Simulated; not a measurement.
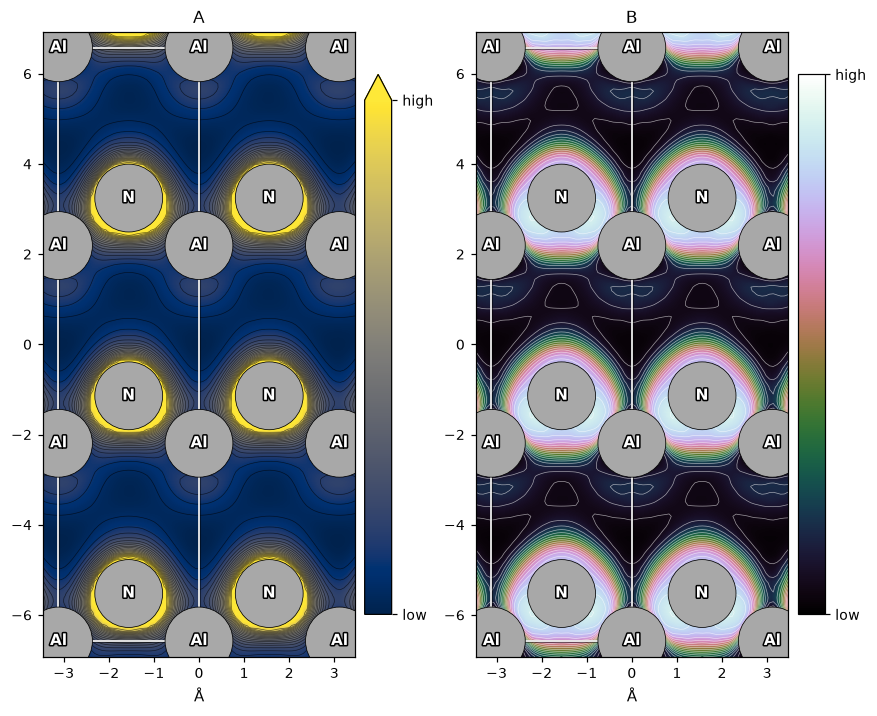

AlGaN2: 2 fields on the (100) plane of the calculation cell, with unlabelled colour scales. Grey discs cover the atomic cores.

Space group P-4m2; a structure from a database of computed crystals, not necessarily the ambient phase; PAW files of the earlier set (soft_1).

Method: DFT LDA, scalar-relativistic, plane waves, PAW.

Q: Which field does each panel show? The fields are: electron localisation function and valence pseudo-density.

A: Panel A: valence pseudo-density. Panel B: electron localisation function. From the grid: Al–N (1.88 Å): the density is about 0.71 e/Å³ at the midpoint; the ELF peaks at about 0.90 between the atoms; a polar covalent bond.

Cost: the LDA single point behind this (12 atoms in its input) took 22 s (wall time) on 2 threads of Arm Neoverse N1, with a peak memory of 0.44 GiB. The host was shared, and the program was a development build.
